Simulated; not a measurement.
```yaml
crystal:
  lattice:
    - [4.93010, 0.00000, 0.00000]
    - [-2.46505, 4.26959, 0.00000]
    - [0.00000, 0.00000, 25.69871]
  atoms:
    - { symbol: C, position: [0.83333, 0.66667, 0.33076] }
    - { symbol: C, position: [0.83333, 0.16667, 0.33076] }
    - { symbol: C, position: [0.33333, 0.66667, 0.33076] }
    - { symbol: C, position: [0.33333, 0.16667, 0.33076] }
    - { symbol: C, position: [0.66667, 0.33333, 0.33082] }
    - { symbol: C, position: [0.66667, 0.83333, 0.33082] }
    - { symbol: C, position: [0.16667, 0.33333, 0.33082] }
    - { symbol: C, position: [0.16667, 0.83333, 0.33082] }
    - { symbol: C, position: [0.16686, 0.84861, 0.46212] }
    - { symbol: C, position: [0.16687, 0.34866, 0.46218] }
    - { symbol: C, position: [0.66688, 0.84864, 0.46210] }
    - { symbol: C, position: [0.66690, 0.34866, 0.46218] }
    - { symbol: C, position: [0.00022, 0.51534, 0.46217] }
    - { symbol: C, position: [0.00018, 0.01531, 0.46218] }
    - { symbol: C, position: [0.50024, 0.51538, 0.46224] }
    - { symbol: C, position: [0.50021, 0.01531, 0.46218] }
    - { symbol: C, position: [0.48483, 0.97486, 0.59269] }
    - { symbol: C, position: [0.48766, 0.48845, 0.60193] }
    - { symbol: C, position: [0.97696, 0.97488, 0.59269] }
    - { symbol: C, position: [0.98384, 0.48082, 0.59419] }
    - { symbol: C, position: [0.31495, 0.65081, 0.59267] }
    - { symbol: C, position: [0.31206, 0.13718, 0.60186] }
    - { symbol: C, position: [0.82275, 0.65083, 0.59267] }
    - { symbol: C, position: [0.81598, 0.14504, 0.59420] }
    - { symbol: N, position: [0.39990, 0.31278, 0.65102] }
```

Spin-polarised.

All numbers below come from an electronic-structure code, DFT PBE+D3(BJ), scalar-relativistic, plane waves, PAW.

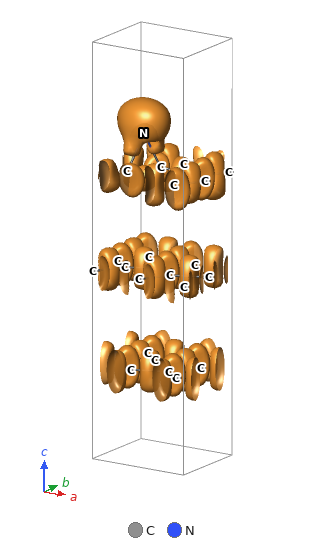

C₂₄N (slab). Isosurface of the ELF at 0.75 (orange), seen slightly off an axis. Core shells and regions of very low density are left out. Sticks mark near contacts.

Core electrons are frozen (PAW), and the valence fields are smoothed inside the atomic spheres.

What do the ELF domains correspond to?

Answer. The surface consists of 36 regions between bonded C–C atoms and one region on N in which the atom's valence shell and bonds are merged, counted in one cell of 25 atoms. Counts are for one cell; the picture repeats the cell along the surface.

Values along some short contacts:
C–C (1.38 Å): the ELF peaks at about 0.95 between the atoms. C–N (1.47 Å): the ELF peaks at about 0.80 between the atoms.

How are the moments arranged in this solution?

Answer. With much of the spin spread outside that site; site moments N: +0.3 μB in one cell of 25 atoms.

Cost: the PBE+D3(BJ) relaxation behind this (25 atoms in its input) took 12 min (wall time) on 4 threads of Arm Neoverse V2, with a peak memory of 2 GiB. The command was `dft run input.yaml --threads 4 --pin off --max-ram 10240MiB --backend cpu --events-out ev --progress --plain --runs-dir out`. The host was shared, so the time is rough. The program was a development build.
